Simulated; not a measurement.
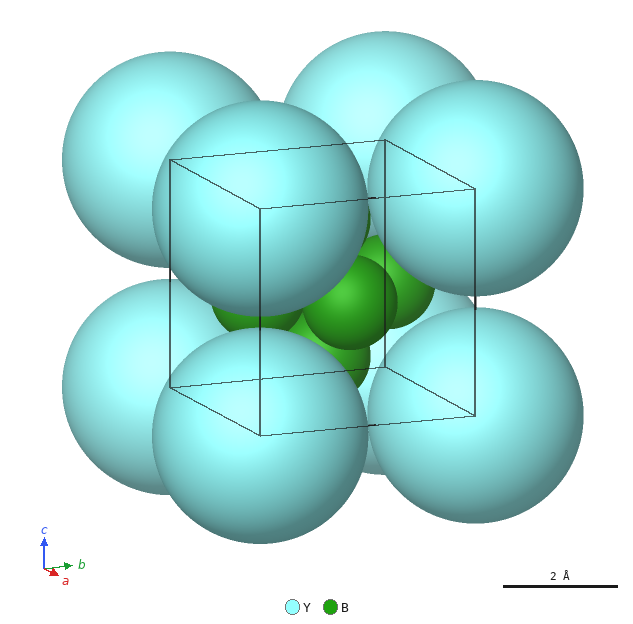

The structure above is drawn in space-filling style and viewed slightly off an axis. Atoms at the boundary of the conventional unit cell (the box) are drawn once for each face, edge or corner they touch.

YB$_{6}$, CaB₆ type, space group Pm-3m (No. 221), a = 4.098 Å, b = 4.098 Å, c = 4.098 Å, α = 90.00°, β = 90.00°, γ = 90.00°. The structure was taken from a structure as deposited in the Crystallography Open Database. Earlier steps of the study may have refined or changed the cell and positions. The program was used for an electronic-structure calculation on it.

This one geometry was computed with an electronic-structure code (DFT, plane waves, PAW) at four levels of theory: PBE with spin-orbit coupling, r2SCAN, PBE and LDA.

**Which level gives the highest pressure at this volume, and what does that say about its equilibrium volume?**

Highest: PBE with spin-orbit coupling (0.0 GPa) and PBE (0.0 GPa), which points to the largest equilibrium volume. Lowest, with the smallest volume: LDA (-7.4 GPa). Levels within 0.5 GPa of each other can't be told apart.

**How does the band gap change with the level of theory?**

All levels give a metal.

**Collect the results in a table.**

| level | cutoff (eV) | k-mesh of the run's cell | gap (eV) | pressure (GPa) |
| --- | --- | --- | --- | --- |
| PBE with spin-orbit coupling | 420 | 10×10×10 | metal | 0.0 |
| r2SCAN | 500 | 10×10×10 | metal | -1.1 |
| PBE | 420 | 10×10×10 | metal | 0.0 |
| LDA | 420 | 10×10×10 | metal | -7.4 |

Gaps are taken on the k-mesh, the band path or extra points of each run.

Wall times with 7 atoms in the input: PBE single point, 34 s; LDA single point, 34 s; r2SCAN single point, 46 s; PBE single point with spin-orbit coupling, 48 s. They ran on 2 threads of Arm Neoverse V1. Launch command: `dft run input.yaml --threads 2 --pin off --max-ram 5120MiB --backend cpu --events-out ev --progress --plain --runs-dir out`. This isn't a like-for-like benchmark. The hosts were shared, so the times are rough. The program was a development build.
